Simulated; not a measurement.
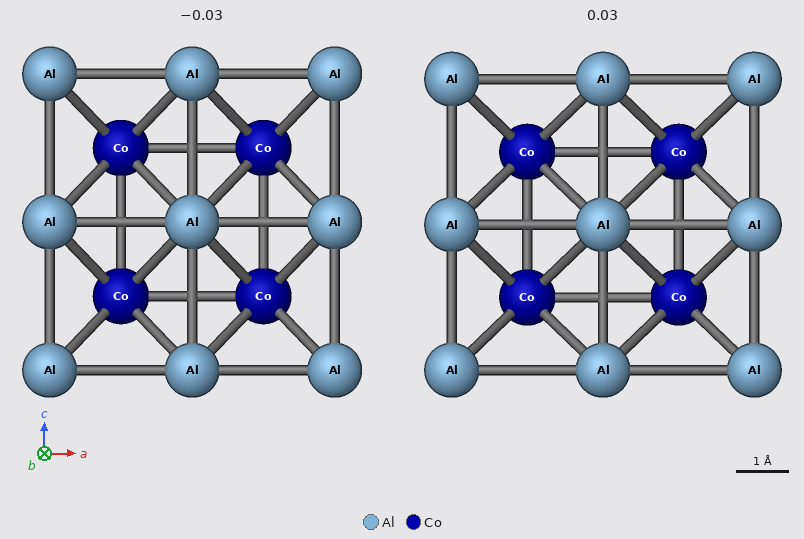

A crystal of AlCo (set up in Pm-3m), under uniaxial strain along a (b, c relaxed, atoms fixed by symmetry), with energies (extrapolated to zero smearing) counted from the relaxed crystal, which is the row at zero. The picture shows the first and the last member. Style: ball-and-stick. Shown: the cell of the calculation, repeated 2 × 1 × 2 with one cell outlined, along the b axis.

Computed with an electronic-structure code: DFT PBE, scalar-relativistic, plane waves, PAW. Set-up: plane-wave cutoff 420 eV; k-point mesh 18 × 18 × 18; occupations gaussian; smearing width 0.1 eV; no spin polarisation; force threshold 0.008 eV/Å.

```json
{"strain": "−0.03", "energy (meV/atom)": "8.69", "a (Å)": "2.766", "b (Å)": "2.876"}
{"strain": "−0.02", "energy (meV/atom)": "3.74", "a (Å)": "2.795", "b (Å)": "2.868"}
{"strain": "−0.01", "energy (meV/atom)": "?", "a (Å)": "?", "b (Å)": "?"}
{"strain": "0.0", "energy (meV/atom)": "0.00", "a (Å)": "2.852", "b (Å)": "2.852"}
{"strain": "0.01", "energy (meV/atom)": "0.87", "a (Å)": "2.880", "b (Å)": "2.843"}
{"strain": "0.02", "energy (meV/atom)": "3.18", "a (Å)": "2.909", "b (Å)": "2.834"}
{"strain": "0.03", "energy (meV/atom)": "6.51", "a (Å)": "2.937", "b (Å)": "2.825"}
```

Q: Estimate the missing row from the others, and compare with the calculation.

A: A parabola through three neighbouring rows (−0.03, −0.02, 0.0) gives, with Lagrange weights, (−0.3333)(8.69) + (1.0000)(3.74) + (0.3333)(0.00) = 0.84 meV/atom. The calculation gives 0.90 meV/atom (a = 2.823 Å, b = 2.860 Å). The estimate is 0.06 meV/atom too low. From the first member to the last: Al–Al 2.766 → 2.937 Å, Co–Co 2.766 → 2.937 Å, Co–Co 2.876 → 2.825 Å.

The whole series:

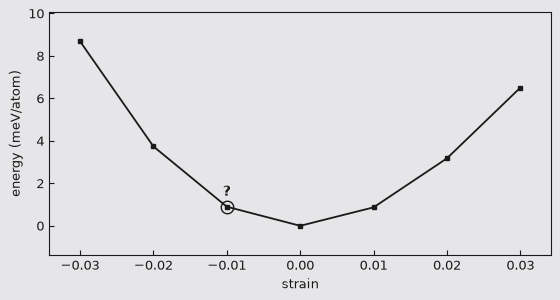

Wall time of the runs with 2 atoms in the input, where recorded: PBE single point, 2.5 s on one thread of AMD EPYC 7R13 (Zen 3); PBE cell relaxation (6 runs), 47 to 49 s each on one thread of Arm Neoverse V1. Launch command: `dft run input.yaml --threads 1 --pin off --max-ram 2560MiB --backend cpu --events-out ev --progress --plain --runs-dir out`. The times give a sense of scale, and aren't a controlled comparison. The hosts were shared, so the times are rough. The program was a development build.
